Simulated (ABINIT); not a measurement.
**Run report: Si, geometry relaxation (part 3 of 3)**

The same run, continued: Si (I4/mmm, 1 atom in the cell); Kohn-Sham DFT of a periodic cell, PBE, JTH PAW PBE v2.0, no spin polarisation (ABINIT 10.8.3); cutoff 408.17 eV, 13×13×13 k-mesh, fermi-dirac of 0.05 eV. The structure derives from a Materials Project entry.

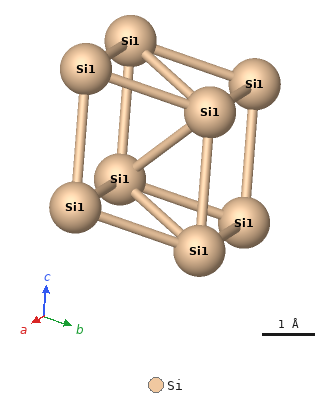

Fig. 1: The geometry at step 3 of the log (ball-and-stick view of the cell of the calculation, seen slightly off an axis; atoms are numbered from 1 in the order of the input).

Log, continued:
```
--- !BeginCycle
iteration_state: {dtset: 1, itime: 6, icycle: 1, }
solver: {iscf: 17, nstep: 100, nline: 4, wfoptalg: 10, }
tolerances: {tolvrs: 1.00E-09, }
...

     iter   Etot(hartree)      deltaE(h)  residm     nres2
 ETOT  1  -3.9685431347164    -3.969E+00 8.785E-05 4.919E-03
 ETOT  2  -3.9685655091256    -2.237E-05 4.310E-06 2.298E-04
 ETOT  3  -3.9685645139540     9.952E-07 1.870E-06 3.567E-05
 ETOT  4  -3.9685643588150     1.551E-07 1.625E-06 1.121E-07
 ETOT  5  -3.9685643541935     4.622E-09 4.940E-07 1.572E-08
 ETOT  6  -3.9685643543612    -1.676E-10 4.413E-07 9.336E-10

 At SCF step    6       nres2   =  9.34E-10 < tolvrs=  1.00E-09 =>converged.

 Cartesian components of stress tensor (hartree/bohr^3)
  sigma(1 1)=  1.72740110E-05  sigma(3 2)=  0.00000000E+00
  sigma(2 2)=  1.72740110E-05  sigma(3 1)=  0.00000000E+00
  sigma(3 3)=  1.82076280E-05  sigma(2 1)=  0.00000000E+00

--- !ResultsGS
iteration_state: {dtset: 1, itime: 6, icycle: 1, }
comment   : Summary of ground state results
lattice_vectors:
- [ -3.1629539,   3.1629539,   2.4644277, ]
- [  3.1629539,  -3.1629539,   2.4644277, ]
- [  3.1629539,   3.1629539,  -2.4644277, ]
lattice_lengths: [   5.10705,    5.10705,    5.10705, ]
lattice_angles: [103.465, 103.465, 122.295, ] # degrees, (23, 13, 12)
lattice_volume:   9.8619268E+01
convergence: {deltae: -1.676E-10, res2:  9.336E-10, residm:  4.413E-07, diffor: null, }
etotal    :  -3.96856435E+00
entropy   :   0.00000000E+00
fermie    :   3.40173452E-01
cartesian_stress_tensor: # hartree/bohr^3
- [  1.72740110E-05,   0.00000000E+00,   0.00000000E+00, ]
- [  0.00000000E+00,   1.72740110E-05,   0.00000000E+00, ]
- [  0.00000000E+00,   0.00000000E+00,   1.82076280E-05, ]
pressure_GPa:  -5.1737E-01
xred      :
- [  0.0000E+00,   0.0000E+00,   0.0000E+00, Si]
cartesian_forces: # hartree/bohr
- [ -0.00000000E+00,  -0.00000000E+00,  -0.00000000E+00, ]
force_length_stats: {min:   0.00000000E+00, max:   0.00000000E+00, mean:   0.00000000E+00, }
...

 Integrated electronic density in atomic spheres:
 ------------------------------------------------
 Atom  Sphere_radius  Integrated_density
    1        1.90945          1.46810009

---OUTPUT-----------------------------------------------------------------------

 Cartesian coordinates (xcart) [bohr]
  0.00000000000000E+00  0.00000000000000E+00  0.00000000000000E+00
 Reduced coordinates (xred)
  0.00000000000000E+00  0.00000000000000E+00  0.00000000000000E+00
 Cartesian forces (fcart) [Ha/bohr]; max,rms= 0.00000E+00 0.00000E+00 (free atoms)
 -0.00000000000000E+00 -0.00000000000000E+00 -0.00000000000000E+00
 Gradient of E wrt nuclear positions in reduced coordinates (gred)
 -0.00000000000000E+00 -0.00000000000000E+00 -0.00000000000000E+00
 Scale of Primitive Cell (acell) [bohr]
  5.10704981070995E+00  5.10704981070995E+00  5.10704981070995E+00
 Real space primitive translations (rprimd) [bohr]
 -3.16295385035556E+00  3.16295385035556E+00  2.46442765162914E+00
  3.16295385035556E+00 -3.16295385035556E+00  2.46442765162914E+00
  3.16295385035556E+00  3.16295385035556E+00 -2.46442765162914E+00
 Unitary Cell Volume (ucvol) [Bohr^3]=  9.86192680797573E+01
 Angles (23,13,12)= [degrees]
  1.03465417903593E+02  1.03465417903593E+02  1.22295309240816E+02
 Lengths [Bohr]
  5.10704981070995E+00  5.10704981070995E+00  5.10704981070995E+00
 Stress tensor in cartesian coordinates (strten) [Ha/bohr^3]
  1.72740110192277E-05  0.00000000000000E+00  0.00000000000000E+00
  0.00000000000000E+00  1.72740110192277E-05  0.00000000000000E+00
  0.00000000000000E+00  0.00000000000000E+00  1.82076279750876E-05
 Total energy (etotal) [Ha]= -3.96856435436116E+00

 Difference of energy with previous step (new-old):
           Absolute (Ha)=-3.13375E-05
           Relative     =-7.89647E-06

--- Iteration: ( 7/60) Internal Cycle: (1/1)
--------------------------------------------------------------------------------

---SELF-CONSISTENT-FIELD CONVERGENCE--------------------------------------------

--- !BeginCycle
iteration_state: {dtset: 1, itime: 7, icycle: 1, }
solver: {iscf: 17, nstep: 100, nline: 4, wfoptalg: 10, }
tolerances: {tolvrs: 1.00E-09, }
...

     iter   Etot(hartree)      deltaE(h)  residm     nres2
 ETOT  1  -3.9685617922451    -3.969E+00 4.863E-05 1.865E-03
 ETOT  2  -3.9685699879513    -8.196E-06 1.318E-05 8.292E-05
 ETOT  3  -3.9685696571551     3.308E-07 7.150E-06 1.294E-05
 ETOT  4  -3.9685696046394     5.252E-08 1.130E-06 3.661E-08
 ETOT  5  -3.9685696035773     1.062E-09 8.961E-07 3.157E-09
 ETOT  6  -3.9685696036036    -2.626E-11 1.828E-07 1.059E-10

 At SCF step    6       nres2   =  1.06E-10 < tolvrs=  1.00E-09 =>converged.

 Cartesian components of stress tensor (hartree/bohr^3)
  sigma(1 1)= -6.23039628E-07  sigma(3 2)=  0.00000000E+00
  sigma(2 2)= -6.23039628E-07  sigma(3 1)=  0.00000000E+00
  sigma(3 3)=  1.32276612E-06  sigma(2 1)=  0.00000000E+00

--- !ResultsGS
iteration_state: {dtset: 1, itime: 7, icycle: 1, }
comment   : Summary of ground state results
lattice_vectors:
- [ -3.1568848,   3.1568848,   2.4597250, ]
- [  3.1568848,  -3.1568848,   2.4597250, ]
- [  3.1568848,   3.1568848,  -2.4597250, ]
lattice_lengths: [   5.09726,    5.09726,    5.09726, ]
lattice_angles: [103.466, 103.466, 122.295, ] # degrees, (23, 13, 12)
lattice_volume:   9.8053704E+01
convergence: {deltae: -2.626E-11, res2:  1.059E-10, residm:  1.828E-07, diffor: null, }
etotal    :  -3.96856960E+00
entropy   :   0.00000000E+00
fermie    :   3.42835630E-01
cartesian_stress_tensor: # hartree/bohr^3
- [ -6.23039628E-07,   0.00000000E+00,   0.00000000E+00, ]
- [  0.00000000E+00,  -6.23039628E-07,   0.00000000E+00, ]
- [  0.00000000E+00,   0.00000000E+00,   1.32276612E-06, ]
pressure_GPa:  -7.5207E-04
xred      :
- [  0.0000E+00,   0.0000E+00,   0.0000E+00, Si]
cartesian_forces: # hartree/bohr
- [ -0.00000000E+00,  -0.00000000E+00,  -0.00000000E+00, ]
force_length_stats: {min:   0.00000000E+00, max:   0.00000000E+00, mean:   0.00000000E+00, }
...

 Integrated electronic density in atomic spheres:
 ------------------------------------------------
 Atom  Sphere_radius  Integrated_density
    1        1.90945          1.46952171

---OUTPUT-----------------------------------------------------------------------

 Cartesian coordinates (xcart) [bohr]
  0.00000000000000E+00  0.00000000000000E+00  0.00000000000000E+00
 Reduced coordinates (xred)
  0.00000000000000E+00  0.00000000000000E+00  0.00000000000000E+00
 Cartesian forces (fcart) [Ha/bohr]; max,rms= 0.00000E+00 0.00000E+00 (free atoms)
 -0.00000000000000E+00 -0.00000000000000E+00 -0.00000000000000E+00
 Gradient of E wrt nuclear positions in reduced coordinates (gred)
 -0.00000000000000E+00 -0.00000000000000E+00 -0.00000000000000E+00
 Scale of Primitive Cell (acell) [bohr]
  5.09726297870247E+00  5.09726297870247E+00  5.09726297870247E+00
 Real space primitive translations (rprimd) [bohr]
 -3.15688475384974E+00  3.15688475384974E+00  2.45972502037787E+00
  3.15688475384974E+00 -3.15688475384974E+00  2.45972502037787E+00
  3.15688475384974E+00  3.15688475384974E+00 -2.45972502037787E+00
 Unitary Cell Volume (ucvol) [Bohr^3]=  9.80537043738881E+01
 Angles (23,13,12)= [degrees]
  1.03465641497862E+02  1.03465641497862E+02  1.22294794759204E+02
 Lengths [Bohr]
  5.09726297870247E+00  5.09726297870247E+00  5.09726297870247E+00
 Stress tensor in cartesian coordinates (strten) [Ha/bohr^3]
 -6.23039627818331E-07  0.00000000000000E+00  0.00000000000000E+00
  0.00000000000000E+00 -6.23039627818331E-07  0.00000000000000E+00
  0.00000000000000E+00  0.00000000000000E+00  1.32276612138053E-06
 Total energy (etotal) [Ha]= -3.96856960360358E+00

 Difference of energy with previous step (new-old):
           Absolute (Ha)=-5.24924E-06
           Relative     =-1.32270E-06

 At Broyd/MD step   7, gradients are converged :
  max grad (force/stress) = 1.3228E-04 < tolmxf= 2.0000E-04 ha/bohr (free atoms)

================================================================================

 ----iterations are completed or convergence reached----

 Mean square residual over all n,k,spin=   17.124E-11; max=  18.285E-08
 reduced coordinates (array xred) for    1 atoms
       0.000000000000      0.000000000000      0.000000000000
 rms dE/dt=  0.0000E+00; max dE/dt=  0.0000E+00; dE/dt below (all hartree)
    1       0.000000000000      0.000000000000      0.000000000000

 cartesian coordinates (angstrom) at end:
    1      0.00000000000000     0.00000000000000     0.00000000000000

 cartesian forces (hartree/bohr) at end:
    1     -0.00000000000000    -0.00000000000000    -0.00000000000000
 frms,max,avg= 0.0000000E+00 0.0000000E+00   0.000E+00  0.000E+00  0.000E+00 h/b

 cartesian forces (eV/Angstrom) at end:
    1     -0.00000000000000    -0.00000000000000    -0.00000000000000
 frms,max,avg= 0.0000000E+00 0.0000000E+00   0.000E+00  0.000E+00  0.000E+00 e/A
 length scales=  5.097262978702  5.097262978702  5.097262978702 bohr
              =  2.697355404479  2.697355404479  2.697355404479 angstroms
 Fermi (or HOMO) energy (eV) =   9.32903   Average Vxc (eV)= -11.25783
 Eigenvalues (   eV  ) for nkpt= 196  k points:
 kpt#   1, nband=  6, wtk=  0.00046, kpt=  0.0000  0.0000  0.0000 (reduced coord)
  -5.07563   18.53133   18.56521   18.56521   21.76767   23.23878
 prteigrs : prtvol=0 or 1, do not print more k-points.

--- !EnergyTerms
iteration_state     : {dtset: 1, itime: 7, icycle: 1, }
comment             : Components of total free energy in Hartree
kinetic             :  1.52910242953241E+00
hartree             :  2.36934305154095E-02
xc                  : -2.41334714866339E+00
Ewald energy        : -4.99599012109320E+00
psp_core            :  1.93048461076478E-01
local_psp           : -1.40040177312918E-01
PAW spherical_terms :  1.83506975273293E+00
internal            : -3.96846337321228E+00
'-kT*entropy'       : -1.09020561692612E-04
total_energy        : -3.96857239377397E+00
total_energy_eV     : -1.07990356252121E+02
...

--- !EnergyTermsDC
iteration_state     : {dtset: 1, itime: 7, icycle: 1, }
comment             : '"Double-counting" decomposition of free energy'
band_energy         :  5.33031767173823E-01
Ewald energy        : -4.99599012109320E+00
psp_core            :  1.93048461076478E-01
xc_dc               : -7.00363965727605E-01
PAW spherical_terms :  1.00181327552862E+00
internal            : -3.96846058304188E+00
'-kT*entropy'       : -1.09020561692612E-04
total_energy_dc     : -3.96856960360358E+00
total_energy_dc_eV  : -1.07990280327717E+02
...

--- !EnergyTermsWithPAWCore
iteration_state     : {dtset: 1, itime: 7, icycle: 1, }
comment             : 'Components of total free energy, including PAW core contributions'
Total energy        : -2.90017733993847E+02
Total energy DC     : -2.90017731203677E+02
Total energy (eV)   : -7.89178457789075E+03
Total energy DC (eV): -7.89178450196634E+03
...

 Cartesian components of stress tensor (hartree/bohr^3)
  sigma(1 1)= -6.23039628E-07  sigma(3 2)=  0.00000000E+00
  sigma(2 2)= -6.23039628E-07  sigma(3 1)=  0.00000000E+00
  sigma(3 3)=  1.32276612E-06  sigma(2 1)=  0.00000000E+00

-Cartesian components of stress tensor (GPa)         [Pressure= -7.5207E-04 GPa]
- sigma(1 1)= -1.83304587E-02  sigma(3 2)=  0.00000000E+00
- sigma(2 2)= -1.83304587E-02  sigma(3 1)=  0.00000000E+00
- sigma(3 3)=  3.89171229E-02  sigma(2 1)=  0.00000000E+00

== END DATASET(S) ==============================================================
================================================================================

 -outvars: echo values of variables after computation  --------
            acell      5.0972629787E+00  5.0972629787E+00  5.0972629787E+00 Bohr
           etotal     -3.9685696036E+00
            fcart     -0.0000000000E+00 -0.0000000000E+00 -0.0000000000E+00
            rprim     -6.1932938658E-01  6.1932938658E-01  4.8255799841E-01
                       6.1932938658E-01 -6.1932938658E-01  4.8255799841E-01
                       6.1932938658E-01  6.1932938658E-01 -4.8255799841E-01
           strten     -6.2303962782E-07 -6.2303962782E-07  1.3227661214E-06
                       0.0000000000E+00  0.0000000000E+00  0.0000000000E+00
 Calculation completed.
```

Trajectory as extended XYZ (Å, eV, eV/Å), 7 frames, from step=0 to step=6:
```
1
Lattice="-1.6269 1.6269 1.3203 1.6269 -1.6269 1.3203 1.6269 1.6269 -1.3203" Properties=species:S:1:pos:R:3:forces:R:3 step=0 energy=-107.97696
Si    0.0000    0.0000    0.0000    0.0000   0.0000   0.0000
1
Lattice="-1.6344 1.6344 1.3228 1.6344 -1.6344 1.3228 1.6344 1.6344 -1.3228" Properties=species:S:1:pos:R:3:forces:R:3 step=1 energy=-107.98038
Si    0.0000    0.0000    0.0000    0.0000   0.0000   0.0000
1
Lattice="-1.6624 1.6624 1.3256 1.6624 -1.6624 1.3256 1.6624 1.6624 -1.3256" Properties=species:S:1:pos:R:3:forces:R:3 step=2 energy=-107.98635
Si    0.0000    0.0000    0.0000    0.0000   0.0000   0.0000
1
Lattice="-1.6705 1.6705 1.3211 1.6705 -1.6705 1.3211 1.6705 1.6705 -1.3211" Properties=species:S:1:pos:R:3:forces:R:3 step=3 energy=-107.98777
Si    0.0000    0.0000    0.0000    0.0000   0.0000   0.0000
1
Lattice="-1.6804 1.6804 1.3060 1.6804 -1.6804 1.3060 1.6804 1.6804 -1.3060" Properties=species:S:1:pos:R:3:forces:R:3 step=4 energy=-107.98928
Si    0.0000    0.0000    0.0000    0.0000   0.0000   0.0000
1
Lattice="-1.6738 1.6738 1.3041 1.6738 -1.6738 1.3041 1.6738 1.6738 -1.3041" Properties=species:S:1:pos:R:3:forces:R:3 step=5 energy=-107.99014
Si    0.0000    0.0000    0.0000    0.0000   0.0000   0.0000
1
Lattice="-1.6706 1.6706 1.3016 1.6706 -1.6706 1.3016 1.6706 1.6706 -1.3016" Properties=species:S:1:pos:R:3:forces:R:3 step=6 energy=-107.99028
Si    0.0000    0.0000    0.0000    0.0000   0.0000   0.0000
```

The run was set up as follows.

The input:
```
# Pseudopotentials
pp_dirpath "./"
pseudos "Si.GGA_PBE-JTH.xml"

# Structure
acell 2.6527297811 2.6527297811 2.6527297811 Angstrom
rprim
    -0.6132983998     0.6132983998     0.4977249697
     0.6132983998    -0.6132983998     0.4977249697
     0.6132983998     0.6132983998    -0.4977249697
ntypat 1
znucl 14
natom 1
typat 1
xred
     0.0000000000     0.0000000000     0.0000000000
chkprim 0
chksymtnons 0
tolsym 1.0e-6

# Plane-wave basis
ecut 15.0
pawecutdg 30.0
pawxcdev 0

# k points
kptopt 1
ngkpt 13 13 13
nshiftk 1
shiftk 0.0 0.0 0.0

# Exchange and correlation
ixc 11

# Bands and occupations
nband 6
occopt 3
tsmear 0.00183747

# SCF cycle
nstep 100
tolvrs 1.0e-9

# Output
iomode 3
prtwf 0
prtden 0
prteig 0
prtebands 0
enunit 1

# Relaxation
ionmov 2
ntime 60
tolmxf 0.0002
optcell 2
dilatmx 1.08
ecutsm 0.5
```

Run as:
```bash
abinit run.abi > log 2>&1
```

Summary:

```json
{"quantity": "outcome", "value": "converged"}
{"quantity": "space group (tolerance 0.01 Å)", "value": "I4/mmm (139)"}
{"quantity": "electrons treated", "value": "4"}
{"quantity": "free energy", "value": "−107.9903 eV"}
{"quantity": "Fermi energy", "value": "9.329 eV"}
{"quantity": "gap on the k-point mesh", "value": "none (metallic)"}
{"quantity": "pressure", "value": "0.00 GPa"}
{"quantity": "final volume", "value": "14.53 Å³"}
{"quantity": "largest force (length of the vector) at the end", "value": "under 0.001 eV/Å"}
{"quantity": "final cell", "value": "a = 2.697 Å, b = 2.697 Å, c = 2.697 Å, α = 103.47°, β = 103.47°, γ = 122.29°"}
{"quantity": "hardware", "value": "1 thread of Arm Neoverse V1, 24 GiB of memory available, shared host"}
{"quantity": "wall time", "value": "48 s"}
{"quantity": "peak memory", "value": "0.09 GiB"}
```
